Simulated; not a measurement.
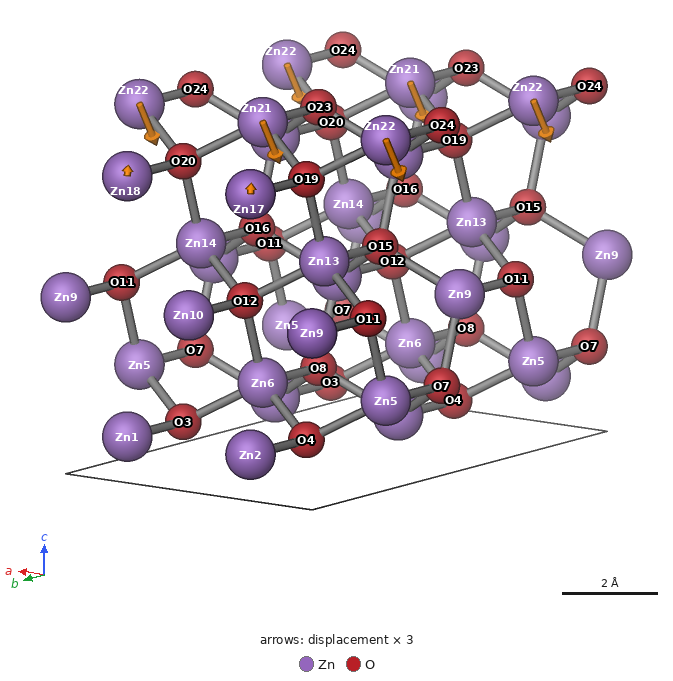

This is a constrained relaxation of a slab of composition ZnO (cut from the P6_3mc phase). The starting structure is drawn; orange arrows show the displacements, magnified 3 times.

A ball-and-stick model of the 1 × 2 repeat of the cell, outlined in the plane, without the vacuum (origin shifted), seen from a free direction.

Case: clean slab, lower planes held. The slab is the (1 0 0) face of ZnO. 12 atoms are held fixed.

The calculation used DFT PBE+D3(BJ), scalar-relativistic, plane waves, PAW. Set-up: plane-wave cutoff 420 eV; k-point mesh 3 × 3 × 1; occupations gaussian; smearing width 0.05 eV; no spin polarisation; dipole correction; atoms relaxed in a fixed cell; force threshold 0.03 eV/Å; at most 70 steps.

### What happened in the run?

After 4 geometry steps the energy has fallen by 0.690 eV per cell of the calculation. The largest force component left free by the constraints goes from 1.4 to 0.021 eV/Å. The largest moves, 0.40 Å, are those of Zn21 and Zn22. Zn22 goes at 31° to the normal (−c side). By element the largest moves are Zn 0.40 Å, O 0.05 Å. The lattice vectors keep their values. Among the contacts that change: Zn21–O23 1.991 → 1.859 Å, O15–Zn17 1.984 → 2.079 Å, Zn13–O19 1.984 → 2.046 Å, O19–Zn21 1.984 → 1.928 Å. Bond angles that change, for instance: Zn13–O19–Zn21 110.2° → 99.3°, O19–Zn22–O24 108.7° → 118.8°, Zn17–O19–Zn21 108.7° → 114.8°.

Cost: a run of the PBE+D3(BJ) relaxation behind this (24 atoms in its input) took 73 s on 4 threads of AMD EPYC 7R43 (Zen 3), with a peak memory of 2 GiB. Launch command: `dft run input.yaml --threads 4 --pin off --max-ram 10240MiB --backend cpu --events-out ev --progress --plain --runs-dir out`. The host was shared, and the program was a development build.
